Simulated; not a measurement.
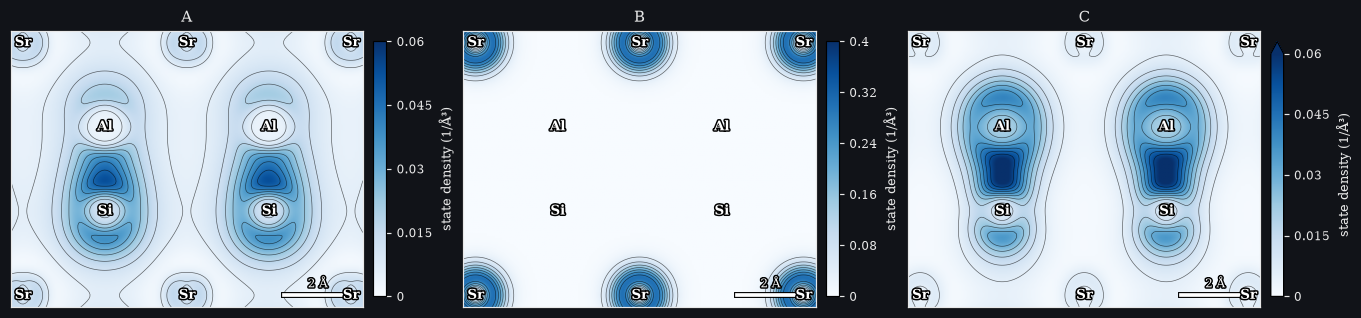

SrAlSi: densities of the states in three energy windows, on the (110) plane of the conventional cell.

Space group P-6m2. The cell comes from a database of computed structures, not from a measurement.

The calculation used DFT PBE, scalar-relativistic, plane waves, PAW.

In a PAW calculation such maps are meaningful between the atoms, not at the nuclei.

```
Sr Al Si
1.0
     4.24978    0.00000    0.00000
    -2.12489    3.68042    0.00000
     0.00000    0.00000    4.77950
Sr Al Si
1 1 1
Direct
  0.00000 0.00000 0.00000
  0.66667 0.33333 0.50000
  0.33333 0.66667 0.50000
```

The windows, about the Fermi level, are −17.61 to −17.32 eV, −6.0 to −4.0 eV and −4.0 to −2.0 eV. Which panel shows which?

Panel A: −4.0 to −2.0 eV, the middle third of the occupied valence band, mainly Si 3p (50 %) and Al 3p (35 %).
Panel B: −17.61 to −17.32 eV, a separate group of bands (semicore or deep states), mainly Sr 4p (over 95 %).
Panel C: −6.0 to −4.0 eV, the lower third of the occupied valence band, mainly Si 3p (45 %), Al 3s (30 %) and Al 3p (10 %).
The characters are Löwdin shares on a minimal set of atomic orbitals. At the bottom of an sp band the diffuse p orbitals of such a set take a share of s-like charge between the atoms, so the p share there is overstated.

Cost: of two timed runs behind this (inputs of 3 atoms), the shorter took 7.1 s of wall time and the longer 36 s, on one thread of Arm Neoverse V2. Launch command: `dft run input.yaml --threads 1 --pin off --max-ram 2560MiB --backend cpu --events-out ev --progress --plain --runs-dir out`. The hosts were shared with other jobs. The program was a development build.
